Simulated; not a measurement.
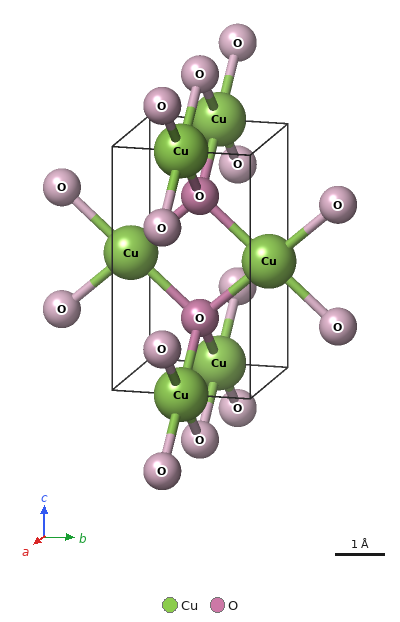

*The input geometry (ball-and-stick view of the cell of the calculation, seen slightly off an axis; neighbours outside the cell are drawn fainter). An atom can appear more than once, as a periodic image.*

Near neighbours in the periodic cell (some may lie outside the picture): Cu has 4 O at 1.96 Å; O has 4 Cu at 1.96 Å.

## CuO: band-structure calculation (part 1 of 2)

CuO (4 atoms in the cell), computed with DFT PBE+U, scalar-relativistic, plane waves, PAW, Ueff = 4 eV on Cu d, spin-polarised.

The structure derives from an entry of the Crystallography Open Database. Figures and captions count atoms from 1; the log counts them from 0 in places.

Input
```yaml
crystal:
  lattice:
    - [2.0814198478, -2.0824189921, 0.1629648055]
    - [2.0814198478, 2.0824189921, 0.1629648055]
    - [-0.4035310781, 0.0, 5.1352739965]
  atoms:
    - { symbol: Cu, position: [0.0, 0.5, 0.0], spin: 1.0 }
    - { symbol: Cu, position: [0.5, 0.0, 0.5], spin: 1.0 }
    - { symbol: O, position: [0.5000828519, 0.4999171481, 0.25] }
    - { symbol: O, position: [0.4999171481, 0.5000828519, 0.75] }
basis:
  ecutwfc: 420
kpoints:
  mp_grid: { grid: [14, 14, 8] }
  band_path:
    path:
      - [[0.0, 0.0, 0.0], [-0.49871544, 0.49871544, 0.0]]
      - [[-0.50128456, -0.49871544, 0.0], [-0.5, -0.5, 0.0], [0.0, 0.0, 0.0], [-0.5, -0.5, 0.5], [-0.50134171, -0.49865829, 0.5]]
      - [[-0.49865829, 0.49865829, 0.5], [0.0, 0.0, 0.5], [0.0, 0.0, 0.0]]
      - [[-0.5, 0.0, 0.5], [0.0, 0.0, 0.0], [-0.5, 0.0, 0.0]]
    npoints: 14
hamiltonian:
  xc: pbe
  hubbard: { sites: [{ species: Cu, l: d, u_eff: 4.0 }] }
scf:
  occupations: { method: gaussian, width: 0.1 }
  n_extra_bands: 10
output:
  forces: true
  stress: true
  eigenvalues: true
  populations: true
  dos: { projected: true, de: 0.02, nscf_kmesh: { grid: [21, 21, 12] } }
  bader: true
magnetization:
  spin_polarized: true
```

Command:
```bash
dft run input.yaml --threads 1 --pin off --max-ram 2560MiB --backend cpu --events-out ev --progress --plain --runs-dir out
```

Output
```
Cu: projections on atomic orbitals take those of the free atom [Ne] 3s2 3p6 3d10 4s1, of charge +0.00 (hamiltonian.pseudopotentials.projection_atoms); the dataset's partial waves leave at most 2.0e-6 of an orbital's norm unspanned inside its sphere
O: projections on atomic orbitals take those of the free atom [He] 2s2 2p4, of charge +0.00 (hamiltonian.pseudopotentials.projection_atoms); the dataset's partial waves leave at most 1.9e-8 of an orbital's norm unspanned inside its sphere
scf.n_extra_bands = 10 over 25 filled bands (N_el = 50.0): the run solves 35 bands
Engine: dft, aarch64-unknown-linux-gnu
Pseudopotentials: kind: paw
Pseudopotential: Cu, paw, valence charge 19, recommended cutoff 420 eV (normal), Cu.paw
Pseudopotential: O, paw, valence charge 6, recommended cutoff 420 eV (normal), O.paw
Functional definition: PBE
  parameter kappa = 0.804
  parameter beta = 0.06672455060314922
  exchange = pbe_x(kappa = kappa, mu = beta*pi^2/3)
  correlation = pbe_c(beta = beta)
Crystal: 4 atoms, lattice volume = 44.790 Å³
Basis set: ecut = 420 eV, 845 PW (Γ), exchange–correlation on 40×40×72 points (8 copies of the dense FFT grid, shifted against one another)
Bands: 35, of which v1, the nominal top of the filled ones, is band 25 counted from 1 (24 counted from 0)
Symmetry: 4 space group operations
Space group: C2/c (ITA 15), of the structure as read, at distance tolerance 3.6e-5 Å
Magnetic group: BNS 15.85 (UNI 92), of the structure as read, at distance tolerance 3.6e-5 Å
k-points: 429 of 1568
Non-local potential: Cu, projectors of the file, l = 0: 3, l = 1: 2, l = 2: 3, l = 3: 1
Non-local potential: O, projectors of the file, l = 0: 2, l = 1: 2, l = 2: 1
PAW form: soft (Blöchl's): semilocal exchange-correlation on the pseudo side does not see the compensation charge
PAW one-centre angular grid: Cu, 590 points (default); XC on 64 Gauss nodes
PAW one-centre angular grid: O, 110 points (default); XC on 64 Gauss nodes
Initial density: superposition of atomic densities (chi_scale 0.1, normalization cell, long waves kept (reshape's long-wave potential 0.00 eV rms))
Starting moments: Σ|m| = 2 μB on 2 of 4 sites
Initial wavefunctions: pseudopotential atomic-orbital guess
Functional: x = pbe(κ = 0.804, μ = 0.2195149727645171), c = pbe(β = 0.06672455060314922)
iter 1 solved again at ethr=2.28e-3 eV; its pass at ethr=3.10e-3 eV (dr2=1.14e0 eV) is discarded
SCF iter   1: F=—  HF=-14380.105871 eV  |F-HF|=—  |Δ(HF+E_count)|=         —  Δρ=1.04e-1 (↑6.94e-2 ↓1.04e-1)  dr2=1.15e0  dr2_m=2.78e0  M=0.501 μB ∫|m|=0.557 μB  β_m=0.30  ethr=2.28e-3  ⟨swp⟩=1.2  Hψ=144555  notcnv=0
preconditioner: auto → Kerker (q_TF=auto, 2.779 Å⁻¹)  [metal: Δε(μ)=0.001 eV  Ē_g=16.242 eV  σ=0.100 eV  W_gap=0.01  n_scr=16 (ndim 8)  ℏωp=32.4 eV  f_vac=0.011  D(μ)=1.96/eV (n_scr^D=16)]
spin=Collinear: Kerker preconditioning applied to the charge; magnetization (m = ρ↑ − ρ↓) channel mixes plain (no charge-response kernel on spin).
SCF iter   2: F=—  HF=-14380.262630 eV  |F-HF|=—  |Δ(HF+E_count)|=   1.57e-1  Δρ=6.21e-2 (↑6.21e-2 ↓5.09e-2)  dr2=1.44e-1  dr2_m=1.18e0  M=0.605 μB ∫|m|=0.657 μB  β_m=0.30  ethr=2.28e-3  ⟨swp⟩=2.5  Hψ=47153  notcnv=0  defer=2
SCF iter   3: F=—  HF=-14380.492255 eV  |F-HF|=—  |Δ(HF+E_count)|=   2.30e-1  Δρ=4.45e-2 (↑4.45e-2 ↓3.59e-2)  dr2=8.79e-2  dr2_m=5.91e-1  M=0.621 μB ∫|m|=0.666 μB  β_m=0.30  ethr=2.89e-4  ⟨swp⟩=2.0  Hψ=49839  notcnv=0  defer=716
SCF iter   4: F=—  HF=-14380.693451 eV  |F-HF|=—  |Δ(HF+E_count)|=   2.01e-1  Δρ=2.90e-2 (↑2.90e-2 ↓2.25e-2)  dr2=2.39e-2  dr2_m=2.69e-1  M=0.659 μB ∫|m|=0.700 μB  β_m=0.30  ethr=1.76e-4  ⟨swp⟩=2.2  Hψ=46869  notcnv=0  defer=716
SCF iter   5: F=—  HF=-14380.739393 eV  |F-HF|=—  |Δ(HF+E_count)|=   4.59e-2  Δρ=2.08e-2 (↑2.08e-2 ↓1.43e-2)  dr2=1.93e-2  dr2_m=1.25e-1  M=0.686 μB ∫|m|=0.725 μB  β_m=0.30  ethr=4.79e-5  ⟨swp⟩=1.7  Hψ=38601  notcnv=0  defer=1138
SCF iter   6: F=—  HF=-14380.759627 eV  |F-HF|=—  |Δ(HF+E_count)|=   2.02e-2  Δρ=1.52e-2 (↑1.13e-2 ↓1.52e-2)  dr2=6.06e-3  dr2_m=7.03e-2  M=0.683 μB ∫|m|=0.719 μB  β_m=0.30  ethr=3.86e-5  ⟨swp⟩=2.2  Hψ=40473  notcnv=0  defer=1752
SCF iter   7: F=—  HF=-14380.775279 eV  |F-HF|=—  |Δ(HF+E_count)|=   1.57e-2  Δρ=1.07e-2 (↑7.21e-3 ↓1.07e-2)  dr2=3.56e-3  dr2_m=3.27e-2  M=0.703 μB ∫|m|=0.737 μB  β_m=0.30  ethr=1.21e-5  ⟨swp⟩=2.0  Hψ=45904  notcnv=0  defer=2818
SCF iter   8: F=—  HF=-14380.782478 eV  |F-HF|=—  |Δ(HF+E_count)|=   7.20e-3  Δρ=6.71e-3 (↑4.86e-3 ↓6.71e-3)  dr2=1.06e-3  dr2_m=1.36e-2  M=0.728 μB ∫|m|=0.760 μB  β_m=1.00  ethr=7.12e-6  ⟨swp⟩=1.0  Hψ=27211  notcnv=0  defer=2818
SCF iter   9: F=—  HF=-14380.786378 eV  |F-HF|=—  |Δ(HF+E_count)|=   3.90e-3  Δρ=2.15e-3 (↑2.15e-3 ↓1.39e-3)  dr2=1.61e-3  dr2_m=7.15e-4  M=0.760 μB ∫|m|=0.795 μB  β_m=1.00  ethr=2.11e-6  ⟨swp⟩=2.3  Hψ=46811  notcnv=0  defer=2818
SCF iter  10: F=—  HF=-14380.789728 eV  |F-HF|=—  |Δ(HF+E_count)|=   3.35e-3  Δρ=1.83e-3 (↑1.21e-3 ↓1.83e-3)  dr2=1.54e-4  dr2_m=9.12e-4  M=0.796 μB ∫|m|=0.830 μB  β_m=1.00  ethr=2.11e-6  ⟨swp⟩=2.2  Hψ=48224  notcnv=0  defer=2818
SCF iter  11: F=—  HF=-14380.792706 eV  |F-HF|=—  |Δ(HF+E_count)|=   2.98e-3  Δρ=2.37e-3 (↑1.32e-3 ↓2.37e-3)  dr2=1.24e-3  dr2_m=1.13e-3  M=0.835 μB ∫|m|=0.868 μB  β_m=1.00  ethr=3.09e-7  ⟨swp⟩=2.0  Hψ=47421  notcnv=0  defer=2818
SCF iter  12: F=—  HF=-14380.795131 eV  |F-HF|=—  |Δ(HF+E_count)|=   2.42e-3  Δρ=2.53e-3 (↑1.39e-3 ↓2.53e-3)  dr2=1.85e-3  dr2_m=1.16e-3  M=0.874 μB ∫|m|=0.908 μB  β_m=1.00  ethr=3.09e-7  ⟨swp⟩=2.0  Hψ=49500  notcnv=0  defer=2815
SCF iter  13: F=—  HF=-14380.798402 eV  |F-HF|=—  |Δ(HF+E_count)|=   3.27e-3  Δρ=4.12e-3 (↑2.12e-3 ↓4.12e-3)  dr2=7.75e-3  dr2_m=2.18e-3  M=0.927 μB ∫|m|=0.961 μB  β_m=1.00  ethr=3.09e-7  ⟨swp⟩=2.0  Hψ=45323  notcnv=0  defer=2815
SCF iter  14: F=—  HF=-14380.801056 eV  |F-HF|=—  |Δ(HF+E_count)|=   2.65e-3  Δρ=4.35e-3 (↑2.35e-3 ↓4.35e-3)  dr2=9.92e-3  dr2_m=2.13e-3  M=0.979 μB ∫|m|=1.014 μB  β_m=1.00  ethr=3.09e-7  ⟨swp⟩=2.0  Hψ=49967  notcnv=0  defer=2812
SCF iter  15: F=—  HF=-14380.806344 eV  |F-HF|=—  |Δ(HF+E_count)|=   5.29e-3  Δρ=6.48e-3 (↑3.47e-3 ↓6.48e-3)  dr2=2.46e-2  dr2_m=4.01e-3  M=1.050 μB ∫|m|=1.085 μB  β_m=1.00  ethr=3.09e-7  ⟨swp⟩=2.0  Hψ=45930  notcnv=0  defer=2812
SCF iter  16: F=—  HF=-14380.810595 eV  |F-HF|=—  |Δ(HF+E_count)|=   4.25e-3  Δρ=7.09e-3 (↑4.06e-3 ↓7.09e-3)  dr2=3.24e-2  dr2_m=4.36e-3  M=1.124 μB ∫|m|=1.161 μB  β_m=1.00  ethr=3.09e-7  ⟨swp⟩=2.0  Hψ=49646  notcnv=0  defer=2812
SCF iter  17: F=—  HF=-14380.815018 eV  |F-HF|=—  |Δ(HF+E_count)|=   4.42e-3  Δρ=7.54e-3 (↑4.40e-3 ↓7.54e-3)  dr2=3.63e-2  dr2_m=5.17e-3  M=1.207 μB ∫|m|=1.245 μB  β_m=1.00  ethr=3.09e-7  ⟨swp⟩=2.0  Hψ=46951  notcnv=0  defer=2805
SCF iter  18: F=—  HF=-14380.825629 eV  |F-HF|=—  |Δ(HF+E_count)|=   1.06e-2  Δρ=1.09e-2 (↑6.07e-3 ↓1.09e-2)  dr2=7.22e-2  dr2_m=1.10e-2  M=1.325 μB ∫|m|=1.365 μB  β_m=1.00  ethr=3.09e-7  ⟨swp⟩=2.0  Hψ=50616  notcnv=0  defer=2801
SCF iter  19: F=—  HF=-14380.846568 eV  |F-HF|=—  |Δ(HF+E_count)|=   2.09e-2  Δρ=1.61e-2 (↑8.99e-3 ↓1.61e-2)  dr2=1.70e-1  dr2_m=2.10e-2  M=1.486 μB ∫|m|=1.527 μB  β_m=1.00  ethr=3.09e-7  ⟨swp⟩=2.0  Hψ=49459  notcnv=0  defer=2802
SCF iter  20: F=—  HF=-14380.861196 eV  |F-HF|=—  |Δ(HF+E_count)|=   1.46e-2  Δρ=1.68e-2 (↑1.05e-2 ↓1.68e-2)  dr2=2.25e-1  dr2_m=1.64e-2  M=1.624 μB ∫|m|=1.670 μB  β_m=1.00  ethr=3.09e-7  ⟨swp⟩=2.0  Hψ=51161  notcnv=0  defer=2800
SCF iter  21: F=—  HF=-14380.879596 eV  |F-HF|=—  |Δ(HF+E_count)|=   1.84e-2  Δρ=1.74e-2 (↑1.17e-2 ↓1.74e-2)  dr2=2.75e-1  dr2_m=1.22e-2  M=1.737 μB ∫|m|=1.788 μB  β_m=1.00  ethr=3.09e-7  ⟨swp⟩=2.0  Hψ=51058  notcnv=0  defer=2800
SCF iter  22: F=—  HF=-14380.901763 eV  |F-HF|=—  |Δ(HF+E_count)|=   2.22e-2  Δρ=1.79e-2 (↑1.31e-2 ↓1.79e-2)  dr2=3.29e-1  dr2_m=7.61e-3  M=1.818 μB ∫|m|=1.874 μB  β_m=0.30  ethr=3.09e-7  ⟨swp⟩=2.0  Hψ=50092  notcnv=0  defer=2805
Mixer restart at iter 22: flushing history
spin-set hold released at iteration 22 (site moments' squared step at or under half its running peak, from the soft ceiling on): the magnetisation degrees of freedom join the quasi-Newton model from the next iteration; the mixer history was flushed
SCF iter  23: F=—  HF=-14380.877683 eV  |F-HF|=—  |Δ(HF+E_count)|=   2.41e-2  Δρ=5.46e-3 (↑5.46e-3 ↓3.56e-3)  dr2=3.13e-2  dr2_m=1.30e-3  M=1.790 μB ∫|m|=1.848 μB  β_m=0.37  ethr=3.09e-7  ⟨swp⟩=3.7  Hψ=78061  notcnv=0  defer=2865
SCF iter  24: F=—  HF=-14380.883364 eV  |F-HF|=—  |Δ(HF+E_count)|=   5.68e-3  Δρ=5.10e-3 (↑3.44e-3 ↓5.10e-3)  dr2=2.34e-2  dr2_m=1.95e-3  M=1.822 μB ∫|m|=1.885 μB  β_m=0.47  ethr=3.09e-7  ⟨swp⟩=2.7  Hψ=62858  notcnv=0  defer=2940
SCF iter  25: F=—  HF=-14380.884842 eV  |F-HF|=—  |Δ(HF+E_count)|=   1.48e-3  Δρ=2.03e-3 (↑1.56e-3 ↓2.03e-3)  dr2=1.32e-3  dr2_m=8.99e-4  M=1.845 μB ∫|m|=1.916 μB  β_m=0.65  ethr=3.09e-7  ⟨swp⟩=3.0  Hψ=60099  notcnv=0  defer=2940
SCF iter  26: F=—  HF=-14380.885226 eV  |F-HF|=—  |Δ(HF+E_count)|=   3.84e-4  Δρ=7.00e-4 (↑7.00e-4 ↓5.69e-4)  dr2=2.11e-4  dr2_m=7.28e-5  M=1.853 μB ∫|m|=1.929 μB  β_m=0.82  ethr=3.09e-7  ⟨swp⟩=2.0  Hψ=48635  notcnv=0  defer=2952
SCF iter  27: F=—  HF=-14380.885379 eV  |F-HF|=—  |Δ(HF+E_count)|=   1.53e-4  Δρ=4.30e-4 (↑1.92e-4 ↓4.30e-4)  dr2=9.09e-5  dr2_m=1.17e-5  M=1.851 μB ∫|m|=1.928 μB  β_m=0.91  ethr=3.09e-7  ⟨swp⟩=2.4  Hψ=46058  notcnv=0  defer=2952
SCF iter  28: F=—  HF=-14380.885375 eV  |F-HF|=—  |Δ(HF+E_count)|=   3.87e-6  Δρ=9.14e-5 (↑4.82e-5 ↓9.14e-5)  dr2=6.36e-6  dr2_m=4.27e-7  M=1.853 μB ∫|m|=1.930 μB  β_m=0.96  ethr=1.82e-7  ⟨swp⟩=2.0  Hψ=37568  notcnv=0  defer=2952
SCF iter  29: F=—  HF=-14380.885377 eV  |F-HF|=—  |Δ(HF+E_count)|=   1.54e-6  Δρ=1.63e-5 (↑1.63e-5 ↓1.53e-5)  dr2=5.68e-7  dr2_m=5.74e-9  M=1.853 μB ∫|m|=1.931 μB  β_m=0.98  ethr=1.27e-8  ⟨swp⟩=2.3  Hψ=38417  notcnv=0  defer=2952
SCF iter  30: F=—  HF=-14380.885377 eV  |F-HF|=—  |Δ(HF+E_count)|=   2.81e-7  Δρ=1.69e-5 (↑6.73e-6 ↓1.69e-5)  dr2=1.23e-7  dr2_m=2.82e-8  M=1.853 μB ∫|m|=1.931 μB  β_m=0.99  ethr=1.14e-9  ⟨swp⟩=2.1  Hψ=36802  notcnv=0  defer=2952
SCF iter  31: F=-14380.885377 eV  HF=-14380.885377 eV  |F-HF|=1.36e-10  |Δ(HF+E_count)|=   2.96e-8  Δρ=1.69e-6 (↑1.44e-6 ↓1.69e-6)  dr2=4.36e-9  dr2_m=1.70e-11  M=1.853 μB ∫|m|=1.931 μB  ethr=2.00e-10  ⟨swp⟩=7.8  Hψ=122029  notcnv=0
SCF 1 converged in 31 iterations: F = -14380.885377 eV  dr2 = 4.36e-9
  greatest PAW one-centre occupation: 1.000 electrons in one spin orbital (limit 2), on the Cu atom at site 1 (counted from 0), in its partial waves of l = 0
```
